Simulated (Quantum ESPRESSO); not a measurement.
# MoP (P-6m2) in Quantum ESPRESSO: convergence with wavefunction cutoff

Aim: find how far wavefunction cutoff must go before the results for MoP settle, at PBE. This setting moves, with any that are tied to it; all else stays.

Everything below comes from runs of Quantum ESPRESSO 7.5. Logs are shortened: lines on timing, memory, paths and dates and some standing lists are left out, and cuts for length are marked.

**1. The crystal as given**

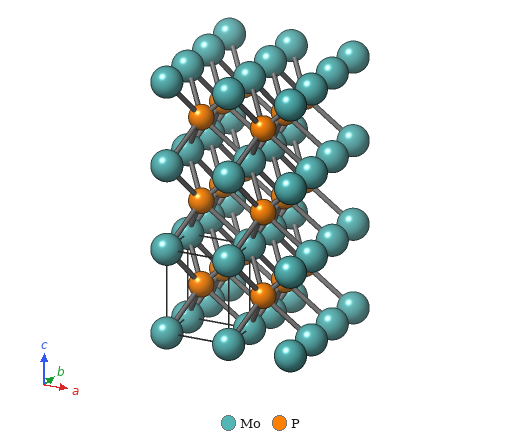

The structure, seen slightly off an axis (molybdenum teal, phosphorus orange).

**2. With wavefunction cutoff 32 Ry**

pw.in reads:

```
&CONTROL
  calculation = 'scf'
  prefix = 'pwscf'
  outdir = './tmp'
  pseudo_dir = './pseudo'
  tprnfor = .true.
  tstress = .true.
  disk_io = 'nowf'
/
&SYSTEM
  ibrav = 0
  nat = 2
  ntyp = 2
  ecutwfc = 32
  nbnd = 16
  occupations = 'smearing'
  smearing = 'fd'
  degauss = 0.00734986
/
&ELECTRONS
  conv_thr = 4d-10
  electron_maxstep = 120
  mixing_beta = 0.5
/
ATOMIC_SPECIES
Mo    95.9500 Mo.upf
P     30.9738 P.upf
CELL_PARAMETERS angstrom
   3.2230000000    0.0000000000    0.0000000000
  -1.6115000000    2.7911998764    0.0000000000
   0.0000000000    0.0000000000    3.1910000000
ATOMIC_POSITIONS crystal
Mo     0.0000000000    0.0000000000    0.0000000000
P      0.3333333333    0.6666666667    0.5000000000
K_POINTS automatic
10 10 8 0 0 0
```

Potentials or basis: PseudoDojo 0.4.1 SR PBE standard.

On the command line:

```
$ OMP_NUM_THREADS=1 pw.x -in pw.in > pw.out
```

Run time: 9.9 s. Hardware: 1 thread of Arm Neoverse V1, shared host; peak memory 0.05 GiB.

Results:

```yaml
Free_energy: -2096.6397 eV
Pressure: -71.4 GPa
Band_gap_on_the_k_mesh: none (metal or under the smearing width)
```

**3. With wavefunction cutoff 40 Ry**

pw.in: that of step 2 with these lines changed.

```diff
@@ -13,3 +13,3 @@
   ntyp = 2
-  ecutwfc = 32
+  ecutwfc = 40
   nbnd = 16
```

Potentials or basis: PseudoDojo 0.4.1 SR PBE standard.

On the command line:

```
$ OMP_NUM_THREADS=1 pw.x -in pw.in > pw.out
```

Run time: 9.5 s. Hardware: 1 thread of Arm Neoverse V1, shared host; peak memory 0.05 GiB.

Results:

* Free energy: -2100.1060 eV
* Pressure: -38.0 GPa
* Band gap on the k mesh: none (metal or under the smearing width)

**4. With wavefunction cutoff 48 Ry**

pw.in: that of step 3 with these lines changed.

```diff
@@ -13,3 +13,3 @@
   ntyp = 2
-  ecutwfc = 40
+  ecutwfc = 48
   nbnd = 16
```

On the command line:

```
$ OMP_NUM_THREADS=1 pw.x -in pw.in > pw.out
```

It took 16 s on 1 thread of Arm Neoverse V1, shared host; peak memory 0.05 GiB.

What came out:

```
Free energy            : -2101.5273 eV
Pressure               : -15.4 GPa
Band gap on the k mesh : none (metal or under the smearing width)
```

**5. With wavefunction cutoff 56 Ry**

pw.in: that of step 4 with these lines changed.

```diff
@@ -13,3 +13,3 @@
   ntyp = 2
-  ecutwfc = 48
+  ecutwfc = 56
   nbnd = 16
```

On the command line:

```
$ OMP_NUM_THREADS=1 pw.x -in pw.in > pw.out
```

Wall time 18 s (1 thread of Arm Neoverse V1, shared host); peak memory 0.05 GiB.

What came out:

```yaml
Free_energy: -2102.0166 eV
Pressure: -3.6 GPa
Band_gap_on_the_k_mesh: none (metal or under the smearing width)
```

**6. With wavefunction cutoff 64 Ry**

pw.in: that of step 5 with these lines changed.

```diff
@@ -13,3 +13,3 @@
   ntyp = 2
-  ecutwfc = 56
+  ecutwfc = 64
   nbnd = 16
```

Potentials or basis: PseudoDojo 0.4.1 SR PBE standard.

On the command line:

```
$ OMP_NUM_THREADS=1 pw.x -in pw.in > pw.out
```

Wall time 16 s (1 thread of Arm Neoverse V1, shared host); peak memory 0.06 GiB.

The run converged. Its results:

```
Free energy            : -2102.1523 eV
Pressure               : 1.1 GPa
Band gap on the k mesh : none (metal or under the smearing width)
```

**7. With wavefunction cutoff 72 Ry**

pw.in: that of step 6 with these lines changed.

```diff
@@ -13,3 +13,3 @@
   ntyp = 2
-  ecutwfc = 64
+  ecutwfc = 72
   nbnd = 16
```

On the command line:

```
$ OMP_NUM_THREADS=1 pw.x -in pw.in > pw.out
```

Wall time 29 s (1 thread of Arm Neoverse V1, shared host); peak memory 0.07 GiB.

The run converged. Its results:

| Item | Value |
| --- | --- |
| Free energy | -2102.1806 eV |
| Pressure | 2.6 GPa |
| Band gap on the k mesh | none (metal or under the smearing width) |

**8. With wavefunction cutoff 80 Ry**

pw.in: that of step 7 with these lines changed.

```diff
@@ -13,3 +13,3 @@
   ntyp = 2
-  ecutwfc = 72
+  ecutwfc = 80
   nbnd = 16
```

On the command line:

```
$ OMP_NUM_THREADS=1 pw.x -in pw.in > pw.out
```

It took 31 s on 1 thread of Arm Neoverse V1, shared host; peak memory 0.08 GiB.

The run converged. Its results:

* Free energy: -2102.1841 eV
* Pressure: 2.9 GPa
* Band gap on the k mesh: none (metal or under the smearing width)

**9. With wavefunction cutoff 96 Ry**

pw.in: that of step 8 with these lines changed.

```diff
@@ -13,3 +13,3 @@
   ntyp = 2
-  ecutwfc = 80
+  ecutwfc = 96
   nbnd = 16
```

Potentials or basis: PseudoDojo 0.4.1 SR PBE standard.

On the command line:

```
$ OMP_NUM_THREADS=1 pw.x -in pw.in > pw.out
```

It took 39 s on 1 thread of Arm Neoverse V1, shared host; peak memory 0.1 GiB.

Results (log left out):

| Property | Result |
| --- | --- |
| Free energy | -2102.1847 eV |
| Pressure | 2.9 GPa |
| Band gap on the k mesh | none (metal or under the smearing width) |

**10. With wavefunction cutoff 120 Ry**

pw.in: that of step 9 with these lines changed.

```diff
@@ -13,3 +13,3 @@
   ntyp = 2
-  ecutwfc = 96
+  ecutwfc = 120
   nbnd = 16
```

Potentials or basis: PseudoDojo 0.4.1 SR PBE standard.

On the command line:

```
$ OMP_NUM_THREADS=1 pw.x -in pw.in > pw.out
```

pw.out:

```text
This program is part of the open-source Quantum ESPRESSO suite
     for quantum simulation of materials; please cite
[... 9 lines left out ...]
     --------------------
     sticks:   dense  smooth     PW     G-vecs:    dense   smooth      PW
     Sum        1237    1237    361                34339    34339    5291

     Using Slab Decomposition

     bravais-lattice index     =            0
     lattice parameter (alat)  =       6.0906  a.u.
     unit-cell volume          =     193.7201 (a.u.)^3
     number of atoms/cell      =            2
     number of atomic types    =            2
     number of electrons       =        19.00
     number of Kohn-Sham states=           16
     kinetic-energy cutoff     =     120.0000  Ry
     charge density cutoff     =     480.0000  Ry
     scf convergence threshold =      4.0E-10
     mixing beta               =       0.5000
     number of iterations used =            8  plain     mixing
     Exchange-correlation= PBE
                           (   1   4   3   4   0   0   0)

     celldm(1)=   6.090587  celldm(2)=   0.000000  celldm(3)=   0.000000
     celldm(4)=   0.000000  celldm(5)=   0.000000  celldm(6)=   0.000000

     crystal axes: (cart. coord. in units of alat)
               a(1) = (   1.000000   0.000000   0.000000 )
               a(2) = (  -0.500000   0.866025   0.000000 )
               a(3) = (   0.000000   0.000000   0.990071 )

     reciprocal axes: (cart. coord. in units 2 pi/alat)
               b(1) = (  1.000000  0.577350 -0.000000 )
               b(2) = (  0.000000  1.154701  0.000000 )
               b(3) = (  0.000000 -0.000000  1.010028 )

     PseudoPot. # 1 for Mo read from file:
     Mo.upf
     Pseudo is Norm-conserving + core correction, Zval = 14.0
     Generated using ONCVPSP code by D. R. Hamann
     Using radial grid of 1640 points,  6 beta functions with:
                l(1) =   0
[... 31 lines left out ...]
                       cart. coord. in units 2pi/alat
        k(    1) = (   0.0000000   0.0000000   0.0000000), wk =   0.0025000
        k(    2) = (   0.0000000   0.0000000   0.1262535), wk =   0.0050000
        k(    3) = (   0.0000000   0.0000000   0.2525071), wk =   0.0050000
        k(    4) = (   0.0000000   0.0000000   0.3787606), wk =   0.0050000
        k(    5) = (   0.0000000   0.0000000  -0.5050141), wk =   0.0025000
        k(    6) = (   0.0000000   0.1154701   0.0000000), wk =   0.0150000
[... 62 lines left out ...]
        k(   69) = (   0.3000000   0.5196152   0.3787606), wk =   0.0300000
        k(   70) = (   0.3000000   0.5196152  -0.5050141), wk =   0.0150000

     Dense  grid:    34339 G-vectors     FFT dimensions: (  45,  45,  45)

     Initial potential from superposition of free atoms

     starting charge      18.9984, renormalised to      19.0000
     Starting wfcs are   14 randomized atomic wfcs +    2 random wfcs

     Self-consistent Calculation

     iteration #  1     ecut=   120.00 Ry     beta= 0.50
     Davidson diagonalization with overlap
     ethr =  1.00E-02,  avg # of iterations =  4.5

     total energy              =    -154.40862852 Ry
     estimated scf accuracy    <       0.26642069 Ry
[... 43 lines left out ...]
     iteration #  8     ecut=   120.00 Ry     beta= 0.50
     Davidson diagonalization with overlap
     ethr =  2.89E-11,  avg # of iterations =  3.8

     End of self-consistent calculation

          k = 0.0000 0.0000 0.0000 (  4293 PWs)   bands (ev):

   -43.8159 -17.9723 -17.7545 -17.7545   3.4633  13.2170  14.0963  14.0963
    16.6873  17.6704  17.6704  21.5277  21.5277  22.9634  26.3364  26.3773
[... 138 lines left out ...]
   -43.7668 -18.1511 -18.0548 -17.8088   6.2944  10.8602  12.4386  13.2116
    16.1357  18.7575  18.7761  20.9700  22.6438  23.0452  24.4271  27.2579

          k = 0.0000-0.5774-0.5050 (  4268 PWs)   bands (ev):

   -43.7640 -18.1889 -18.0478 -17.8045   6.2923  11.2599  12.1055  12.9644
    16.3541  18.8327  19.2360  20.9465  22.4593  23.5866  24.0614  25.7069

          k = 0.1000 0.1732 0.0000 (  4313 PWs)   bands (ev):
[... 196 lines left out ...]
   -43.7606 -18.1807 -17.9816 -17.9148   6.5292  10.6220  11.6636  14.1090
    16.0004  19.0024  20.6508  20.9357  21.8934  22.9685  23.0015  27.3803

     the Fermi energy is    17.4030 ev

!    total energy              =    -154.50776154 Ry
     estimated scf accuracy    <          2.6E-10 Ry
     smearing contrib. (-TS)   =      -0.00164142 Ry
     internal energy E=F+TS    =    -154.50612011 Ry

     The total energy is F=E-TS. E is the sum of the following terms:
     one-electron contribution =     -28.01387521 Ry
     hartree contribution      =      24.87423142 Ry
     xc contribution           =     -24.94882474 Ry
     ewald contribution        =    -126.41765158 Ry

     convergence has been achieved in   8 iterations

     Forces acting on atoms (cartesian axes, Ry/au):

     atom    1 type  1   force =     0.00000000    0.00000000    0.00000000
     atom    2 type  2   force =     0.00000000    0.00000000    0.00000000

     Total force =     0.000000     Total SCF correction =     0.000000

     Computing stress (Cartesian axis) and pressure

          total   stress  (Ry/bohr**3)                   (kbar)     P=       28.70
   0.00021025  -0.00000000   0.00000000           30.93       -0.00        0.00
  -0.00000000   0.00021025  -0.00000000           -0.00       30.93       -0.00
  -0.00000000   0.00000000   0.00016486           -0.00        0.00       24.25

=------------------------------------------------------------------------------=
   JOB DONE.
=------------------------------------------------------------------------------=
```

Run time: 63 s. Hardware: 1 thread of Arm Neoverse V1, shared host; peak memory 0.13 GiB.

What came out:

* Free energy: -2102.1852 eV
* Pressure: 2.9 GPa
* Band gap on the k mesh: none (metal or under the smearing width)

**11. Summary**

| wavefunction cutoff | energy less the tightest run, at zero smearing (meV/atom) | pressure (GPa) | SCF cycles | CPU time (s) | peak memory (GiB) |
| --- | --- | --- | --- | --- | --- |
| 32 Ry | 2772.63 | -71.39 | 9 | 9.9 | 0.05 |
| 40 Ry | 1039.57 | -38.05 | 8 | 9.5 | 0.05 |
| 48 Ry | 328.91 | -15.36 | 8 | 16 | 0.05 |
| 56 Ry | 84.31 | -3.62 | 8 | 18 | 0.05 |
| 64 Ry | 16.45 | 1.11 | 8 | 16 | 0.06 |
| 72 Ry | 2.30 | 2.57 | 8 | 29 | 0.07 |
| 80 Ry | 0.55 | 2.86 | 8 | 31 | 0.08 |
| 96 Ry | 0.25 | 2.86 | 8 | 39 | 0.1 |
| 120 Ry | 0.00 | 2.87 | 8 | 63 | 0.13 |

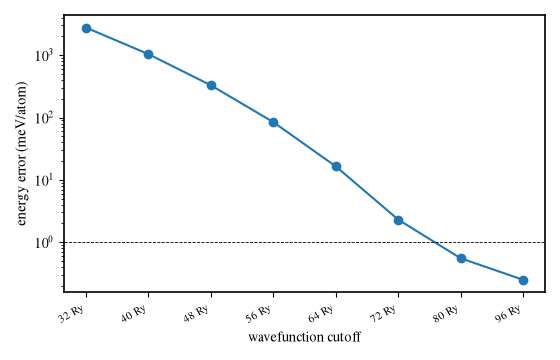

Size of the energy error against the tightest run, which is left out; errors under 0.01 meV/atom are drawn at 0.01, and the dashed line marks 1 meV/atom.

Against the tightest run, the energy stays within 1 meV/atom from 80 Ry on; the pressure stays within 0.1 GPa from 80 Ry on. The tightest run that finished is the yardstick and may itself not be fully converged.
